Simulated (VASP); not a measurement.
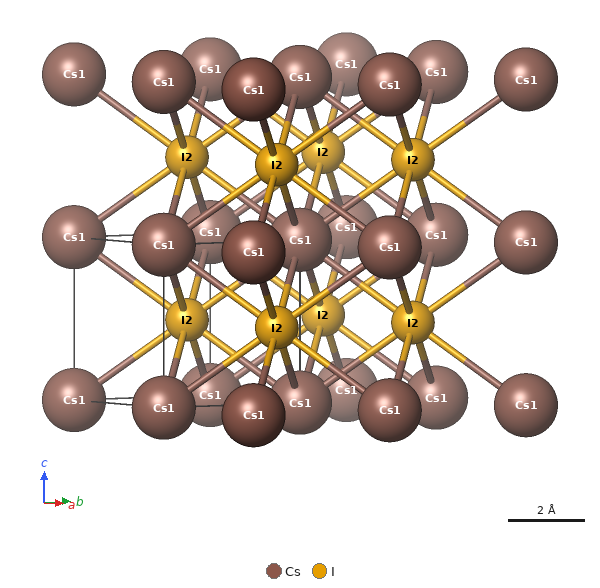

Figure 1. The input geometry (ball-and-stick view of the cell of the calculation, repeated 2 × 2 × 2, seen at an oblique angle; atoms are numbered from 1 in the order of the input).

## Run report: CsI, band-structure calculation

CsI (2 atoms in the cell), computed with DFT, r2SCAN, plane waves, PAW (VASP 6.6.1).

The structure derives from an entry of the Crystallography Open Database. The geometry comes from this level: r2SCAN (a point of a series of strains). It belongs to a series of runs on one base structure; here: hydrostatic strain -5.6%.

**INCAR**
```
ENCUT = 520.000000
SIGMA = 0.010000
EDIFF = 1.00e-07
ALGO = Normal
METAGGA = R2SCAN
PREC = Accurate
IBRION = -1
ISIF = 2
ISMEAR = 0
NBANDS = 15
NELM = 120
NSW = 0
LASPH = .TRUE.
LCHARG = .TRUE.
LELF = .TRUE.
LWAVE = .FALSE.
LREAL = .FALSE.
```

**KPOINTS**
```
KPOINTS created by Atomic Simulation Environment
0
Gamma
6 6 6
0 0 0
```

**KPOINTS_OPT**
```
special points
5
Reciprocal
0.0000000000 0.0000000000 0.0000000000 1
0.0000000000 0.5000000000 0.0000000000 1
0.5000000000 0.5000000000 0.0000000000 1
0.5000000000 0.5000000000 0.5000000000 1
0.0000000000 0.5000000000 0.5000000000 1
```

**POSCAR**
```
Cs I
 1.0000000000000000
     4.3481872847999998    0.0000000000000000    0.0000000000000000
     0.0000000000000000    4.3481872847999998    0.0000000000000000
     0.0000000000000000    0.0000000000000000    4.3481872847999998
 Cs  I
   1   1
Cartesian
  0.0000000000000000  0.0000000000000000  0.0000000000000000
  2.1740936423999995  2.1740936423999995  2.1740936423999995
```

Run as:
```bash
mpirun -np 1 vasp_std
```

**OSZICAR**
```
N       E                     dE             d eps       ncg     rms          rms(c)
DAV:   1     0.350537753345E+02    0.35054E+02   -0.65049E+03   600   0.919E+02
DAV:   2    -0.496119600060E+02   -0.84666E+02   -0.78591E+02   844   0.147E+02
DAV:   3    -0.561309074492E+02   -0.65189E+01   -0.65011E+01   761   0.453E+01
DAV:   4    -0.562005302009E+02   -0.69623E-01   -0.69615E-01   763   0.574E+00
DAV:   5    -0.562013561355E+02   -0.82593E-03   -0.82593E-03   796   0.632E-01    0.235E+00
DAV:   6    -0.530105773661E+02    0.31908E+01   -0.50969E-01   670   0.553E+00    0.207E+00
DAV:   7    -0.529797033842E+02    0.30874E-01   -0.21461E-01   761   0.268E+00    0.696E-01
DAV:   8    -0.529785511426E+02    0.11522E-02   -0.25769E-02   698   0.109E+00    0.650E-01
DAV:   9    -0.529805278573E+02   -0.19767E-02   -0.29438E-03   684   0.397E-01    0.137E-01
DAV:  10    -0.529799320417E+02    0.59582E-03   -0.20007E-03   733   0.266E-01    0.735E-02
DAV:  11    -0.529800286414E+02   -0.96600E-04   -0.32807E-04   656   0.128E-01    0.162E-02
DAV:  12    -0.529800244155E+02    0.42259E-05   -0.88711E-06   831   0.194E-02    0.110E-02
DAV:  13    -0.529800248585E+02   -0.44297E-06   -0.12013E-06   677   0.665E-03    0.557E-03
DAV:  14    -0.529800252979E+02   -0.43940E-06   -0.18300E-07   787   0.284E-03    0.686E-04
DAV:  15    -0.529800252818E+02    0.16106E-07   -0.57370E-09   391   0.617E-04
   1 F= -.52980025E+02 E0= -.52980025E+02  d E =-.907733E-15
       N       E                     dE             ncg
DAV:   1     0.418798198676E+03   -0.19045E+04      150
DAV:   2    -0.133550173067E+01   -0.42013E+03      192
DAV:   3    -0.336742995920E+02   -0.32339E+02      199
DAV:   4    -0.340381745032E+02   -0.36387E+00      186
DAV:   5    -0.340427061533E+02   -0.45317E-02      192
DAV:   6    -0.340428599106E+02   -0.15376E-03      201
DAV:   7    -0.340428641540E+02   -0.42435E-05      191
DAV:   8    -0.340428643419E+02   -0.18784E-06      155
DAV:   9    -0.340428643498E+02   -0.78853E-08      167
```

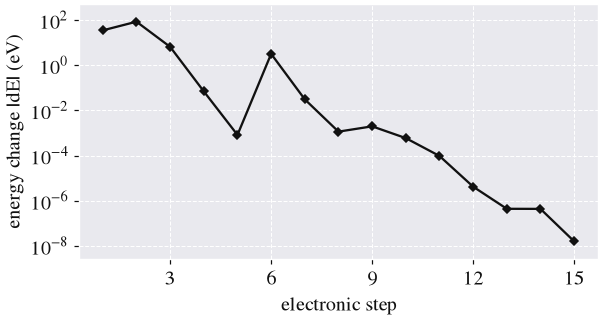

Figure 2. Convergence of the self-consistent field: energy change |dE| against the electronic step. It takes 15 electronic steps. The density is held fixed in the first few steps, and dE rises again when its update begins.

**Parts of OUTCAR**
```
k-points           NKPTS =     20   k-points in BZ     NKDIM =     20   number of bands    NBANDS=     15

   NELECT =      16.0000    total number of electrons

   dimension x,y,z NGX =    32 NGY =   32 NGZ =   32
   dimension x,y,z NGXF=    64 NGYF=   64 NGZF=   64

  energy-cutoff  :      520.00
  volume of cell :       82.21
      direct lattice vectors                 reciprocal lattice vectors
     4.348187285  0.000000000  0.000000000     0.229980894  0.000000000  0.000000000
     0.000000000  4.348187285  0.000000000     0.000000000  0.229980894  0.000000000
     0.000000000  0.000000000  4.348187285     0.000000000  0.000000000  0.229980894

 k-points in reciprocal lattice and weights: KPOINTS created by Atomic Simulation Env
   0.00000000  0.00000000  0.00000000       0.005
   0.16666667  0.00000000  0.00000000       0.028
   0.33333333  0.00000000  0.00000000       0.028
   0.50000000  0.00000000  0.00000000       0.014
   0.16666667  0.16666667  0.00000000       0.056
   0.33333333  0.16666667  0.00000000       0.111
   0.50000000  0.16666667  0.00000000       0.056
   0.33333333  0.33333333  0.00000000       0.056
   0.50000000  0.33333333  0.00000000       0.056
   0.50000000  0.50000000  0.00000000       0.014
   0.16666667  0.16666667  0.16666667       0.037
   0.33333333  0.16666667  0.16666667       0.111
   0.50000000  0.16666667  0.16666667       0.056
   0.33333333  0.33333333  0.16666667       0.111
   0.50000000  0.33333333  0.16666667       0.111
   0.50000000  0.50000000  0.16666667       0.028
   0.33333333  0.33333333  0.33333333       0.037
   0.50000000  0.33333333  0.33333333       0.056
   0.50000000  0.50000000  0.33333333       0.028
   0.50000000  0.50000000  0.50000000       0.005

 E-fermi :   1.5375

 k-point     1 :       0.0000    0.0000    0.0000
  band No.  band energies     occupation
      1     -19.3457      2.00000
      2      -9.7383      2.00000
      3      -5.6466      2.00000
      4      -5.6466      2.00000
      5      -5.6466      2.00000
      6       1.4430      2.00000
      7       1.4430      2.00000
      8       1.4430      2.00000
      9       5.8247      0.00000
     10       5.8247      0.00000
     11       6.7299      0.00000
     12      10.1738      0.00000
     13      10.1738      0.00000
     14      10.1738      0.00000
     15      12.7254      0.00000

 k-point     2 :       0.1667    0.0000    0.0000
  band No.  band energies     occupation
      1     -19.3329      2.00000
      2      -9.7555      2.00000
      3      -5.6863      2.00000
      4      -5.6182      2.00000
      5      -5.6182      2.00000
      6       0.8493      2.00000
      7       1.3727      2.00000
      8       1.3727      2.00000
      9       6.0189      0.00000
     10       6.5353      0.00000
     11       7.4646      0.00000
     12      10.0935      0.00000
     13      10.0935      0.00000
     14      10.3286      0.00000
     15      11.3130      0.00000

 k-point     3 :       0.3333    0.0000    0.0000
  band No.  band energies     occupation
      1     -19.3071      2.00000
      2      -9.7958      2.00000
      3      -5.7362      2.00000
      4      -5.5598      2.00000
      5      -5.5598      2.00000
      6      -0.0603      2.00000
      7       1.2280      2.00000
      8       1.2280      2.00000
      9       6.5598      0.00000
     10       8.1501      0.00000
     11       8.8475      0.00000
     12       9.6143      0.00000
     13      10.2025      0.00000
     14      10.2025      0.00000
     15      10.7244      0.00000

 k-point     4 :       0.5000    0.0000    0.0000
  band No.  band energies     occupation
      1     -19.2941      2.00000
      2      -9.8191      2.00000
      3      -5.7462      2.00000
      4      -5.5298      2.00000
      5      -5.5298      2.00000
      6      -0.4442      2.00000
      7       1.1538      2.00000
      8       1.1538      2.00000
      9       7.0459      0.00000
     10       8.7262      0.00000
     11       9.3644      0.00000
     12       9.5227      0.00000
     13      10.5437      0.00000
     14      10.5437      0.00000
     15      11.0061      0.00000

 k-point     5 :       0.1667    0.1667    0.0000
  band No.  band energies     occupation
      1     -19.3206      2.00000
      2      -9.7498      2.00000
      3      -5.8009      2.00000
      4      -5.5927      2.00000
      5      -5.5813      2.00000
      6       0.6660      2.00000
      7       1.1153      2.00000
      8       1.3406      2.00000
      9       6.4370      0.00000
     10       6.9947      0.00000
     11       7.7256      0.00000
     12       9.4491      0.00000
     13      10.0261      0.00000
     14      10.9672      0.00000
     15      11.8679      0.00000

 k-point     6 :       0.3333    0.1667    0.0000
  band No.  band energies     occupation
      1     -19.2958      2.00000
      2      -9.7445      2.00000
      3      -5.8838      2.00000
      4      -5.6357      2.00000
      5      -5.5407      2.00000
      6       0.0750      2.00000
      7       0.9924      2.00000
      8       1.2696      2.00000
      9       6.9106      0.00000
     10       8.0451      0.00000
     11       8.4866      0.00000
     12       9.2126      0.00000
     13      10.1342      0.00000
     14      10.5565      0.00000
     15      11.0286      0.00000

 k-point     7 :       0.5000    0.1667    0.0000
  band No.  band energies     occupation
      1     -19.2833      2.00000
      2      -9.7451      2.00000
      3      -5.8560      2.00000
      4      -5.7243      2.00000
      5      -5.5141      2.00000
      6      -0.1976      2.00000
      7       0.9553      2.00000
      8       1.2307      2.00000
      9       7.1565      0.00000
     10       8.3377      0.00000
     11       9.1717      0.00000
     12       9.5827      0.00000
     13       9.6883      0.00000
     14       9.7723      0.00000
     15      11.3424      0.00000

 k-point     8 :       0.3333    0.3333    0.0000
  band No.  band energies     occupation
      1     -19.2729      2.00000
      2      -9.6377      2.00000
      3      -6.0914      2.00000
      4      -5.8629      2.00000
      5      -5.5020      2.00000
      6       0.2697      2.00000
      7       0.6848      2.00000
      8       1.3541      2.00000
      9       6.8375      0.00000
     10       7.5800      0.00000
     11       8.5088      0.00000
     12       9.3334      0.00000
     13       9.6553      0.00000
     14      10.5724      0.00000
     15      11.9620      0.00000

 k-point     9 :       0.5000    0.3333    0.0000
  band No.  band energies     occupation
      1     -19.2614      2.00000
      2      -9.5823      2.00000
      3      -6.0964      2.00000
      4      -6.0712      2.00000
      5      -5.4823      2.00000
      6       0.2816      2.00000
      7       0.6464      2.00000
      8       1.3968      2.00000
      9       6.6114      0.00000
     10       7.4285      0.00000
     11       8.5211      0.00000
     12       8.5891      0.00000
     13      10.2553      0.00000
     14      11.9190      0.00000
     15      12.2052      0.00000

 k-point    10 :       0.5000    0.5000    0.0000
  band No.  band energies     occupation
      1     -19.2504      2.00000
      2      -9.4915      2.00000
      3      -6.2285      2.00000
      4      -6.2285      2.00000
      5      -5.4662      2.00000
      6       0.5250      2.00000
      7       0.5250      2.00000
      8       1.4874      2.00000
      9       6.2065      0.00000
     10       7.0772      0.00000
     11       8.1539      0.00000
     12       8.1539      0.00000
     13      12.4226      0.00000
     14      12.5123      0.00000
     15      12.9291      0.00000

 k-point    11 :       0.1667    0.1667    0.1667
  band No.  band energies     occupation
      1     -19.3087      2.00000
      2      -9.7296      2.00000
      3      -5.7665      2.00000
      4      -5.7665      2.00000
      5      -5.5371      2.00000
      6       0.6961      2.00000
      7       1.0192      2.00000
      8       1.0192      2.00000
      9       7.1030      0.00000
     10       7.1030      0.00000
     11       8.2192      0.00000
     12       9.3617      0.00000
     13       9.3617      0.00000
     14      10.4462      0.00000
     15      12.3685      0.00000

 k-point    12 :       0.3333    0.1667    0.1667
  band No.  band energies     occupation
      1     -19.2847      2.00000
      2      -9.6931      2.00000
      3      -5.9123      2.00000
      4      -5.6955      2.00000
      5      -5.6338      2.00000
      6       0.2098      2.00000
      7       0.8234      2.00000
      8       1.0929      2.00000
      9       7.3728      0.00000
     10       8.1014      0.00000
     11       8.5012      0.00000
     12       9.3709      0.00000
     13       9.4959      0.00000
     14       9.9359      0.00000
     15      11.6142      0.00000

 k-point    13 :       0.5000    0.1667    0.1667
  band No.  band energies     occupation
      1     -19.2726      2.00000
      2      -9.6772      2.00000
      3      -5.9258      2.00000
      4      -5.7344      2.00000
      5      -5.6587      2.00000
      6      -0.0468      2.00000
      7       0.7238      2.00000
      8       1.1968      2.00000
      9       7.5523      0.00000
     10       8.0875      0.00000
     11       8.2259      0.00000
     12       9.4301      0.00000
     13      10.3914      0.00000
     14      10.6825      0.00000
     15      11.3151      0.00000

 k-point    14 :       0.3333    0.3333    0.1667
  band No.  band energies     occupation
      1     -19.2625      2.00000
      2      -9.5856      2.00000
      3      -6.0460      2.00000
      4      -5.8829      2.00000
      5      -5.6580      2.00000
      6       0.2949      2.00000
      7       0.5201      2.00000
      8       0.9878      2.00000
      9       7.3614      0.00000
     10       8.1249      0.00000
     11       8.5119      0.00000
     12       8.9478      0.00000
     13       9.8817      0.00000
     14      10.8606      0.00000
     15      12.2866      0.00000

 k-point    15 :       0.5000    0.3333    0.1667
  band No.  band energies     occupation
      1     -19.2512      2.00000
      2      -9.5295      2.00000
      3      -6.0862      2.00000
      4      -6.0299      2.00000
      5      -5.6376      2.00000
      6       0.2124      2.00000
      7       0.4194      2.00000
      8       1.0458      2.00000
      9       7.1065      0.00000
     10       7.8808      0.00000
     11       8.4295      0.00000
     12       9.0909      0.00000
     13      10.6888      0.00000
     14      11.8161      0.00000
     15      12.3937      0.00000

 k-point    16 :       0.5000    0.5000    0.1667
  band No.  band energies     occupation
      1     -19.2404      2.00000
      2      -9.4483      2.00000
      3      -6.1781      2.00000
      4      -6.1781      2.00000
      5      -5.6127      2.00000
      6       0.3243      2.00000
      7       0.3243      2.00000
      8       0.9395      2.00000
      9       6.8525      0.00000
     10       8.0329      0.00000
     11       8.4153      0.00000
     12       8.4153      0.00000
     13      12.6039      0.00000
     14      12.6420      0.00000
     15      12.6481      0.00000

 k-point    17 :       0.3333    0.3333    0.3333
  band No.  band energies     occupation
      1     -19.2413      2.00000
      2      -9.4758      2.00000
      3      -5.9509      2.00000
      4      -5.9509      2.00000
      5      -5.9267      2.00000
      6       0.1983      2.00000
      7       0.1983      2.00000
      8       0.5250      2.00000
      9       7.8888      0.00000
     10       8.6640      0.00000
     11       8.6640      0.00000
     12      10.1615      0.00000
     13      10.2350      0.00000
     14      10.2350      0.00000
     15      13.4123      0.00000

 k-point    18 :       0.5000    0.3333    0.3333
  band No.  band energies     occupation
      1     -19.2307      2.00000
      2      -9.4177      2.00000
      3      -6.0733      2.00000
      4      -5.9680      2.00000
      5      -5.9010      2.00000
      6       0.0395      2.00000
      7       0.0405      2.00000
      8       0.4385      2.00000
      9       8.0659      0.00000
     10       8.5157      0.00000
     11       8.8102      0.00000
     12      10.3644      0.00000
     13      10.9903      0.00000
     14      11.0656      0.00000
     15      12.7935      0.00000

 k-point    19 :       0.5000    0.5000    0.3333
  band No.  band energies     occupation
      1     -19.2204      2.00000
      2      -9.3585      2.00000
      3      -6.0716      2.00000
      4      -6.0716      2.00000
      5      -5.8865      2.00000
      6      -0.0596      2.00000
      7      -0.0596      2.00000
      8       0.1023      2.00000
      9       8.4880      0.00000
     10       9.1058      0.00000
     11       9.1058      0.00000
     12       9.8396      0.00000
     13      11.6392      0.00000
     14      11.6392      0.00000
     15      12.5803      0.00000

 k-point    20 :       0.5000    0.5000    0.5000
  band No.  band energies     occupation
      1     -19.2103      2.00000
      2      -9.3117      2.00000
      3      -6.0152      2.00000
      4      -6.0152      2.00000
      5      -6.0152      2.00000
      6      -0.2449      2.00000
      7      -0.2449      2.00000
      8      -0.2449      2.00000
      9       9.7880      0.00000
     10       9.7880      0.00000
     11       9.7880      0.00000
     12      10.7679      0.00000
     13      10.7679      0.00000
     14      10.7679      0.00000
     15      12.6366      0.00000

  Total        1.7675803      1.7675803      1.7675803      0.0000000      0.0000000      0.0000000
  in kB       34.4480795     34.4480795     34.4480795      0.0000000      0.0000000      0.0000000
  external PRESSURE =      34.4480795 kB  Pullay stress =       0.0000000 kB

 POSITION                                       TOTAL-FORCE (eV/Angst)
 -----------------------------------------------------------------------------------
      0.00000      0.00000      0.00000         0.000000      0.000000      0.000000
      2.17409      2.17409      2.17409         0.000000      0.000000      0.000000
 -----------------------------------------------------------------------------------
    total drift:                                0.000000      0.000000     -0.000000

  FREE ENERGIE OF THE ION-ELECTRON SYSTEM (eV)
  ---------------------------------------------------
  free  energy   TOTEN  =       -52.9800252818 eV

  energy  without entropy=      -52.9800252818  energy(sigma->0) =      -52.98002528
```

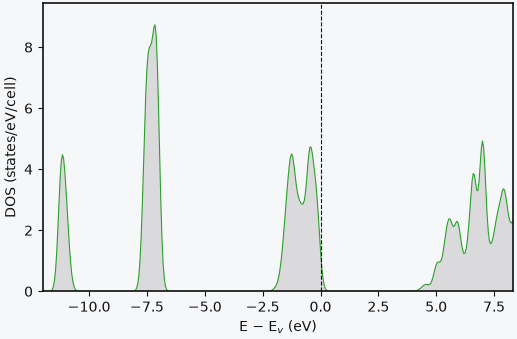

Figure 3. Density of states (the curve is built from the levels of the k mesh with Gaussians 0.3 eV wide, which also blur the band edges), with energies from the valence-band top. There is a gap of 4.34 eV on the k-point mesh. Small ripples come from the finite k-point mesh.

**Summary**

- outcome: converged
- space group (tolerance 0.01 Å): Pm-3m (221)
- electrons treated: 16
- free energy: −52.9800 eV
- Fermi energy: 1.538 eV
- band gap: 4.34 eV
- pressure: 3.44 GPa
- largest force (length of the vector): under 0.001 eV/Å
- hardware: 1 CPU thread, shared host
- wall time: 57 s
- peak memory: 0.19 GiB

Spin-orbit coupling is left out, which matters for I.

Hardware: one MPI rank of Intel Xeon Platinum 8488C. The machine was shared with other jobs.
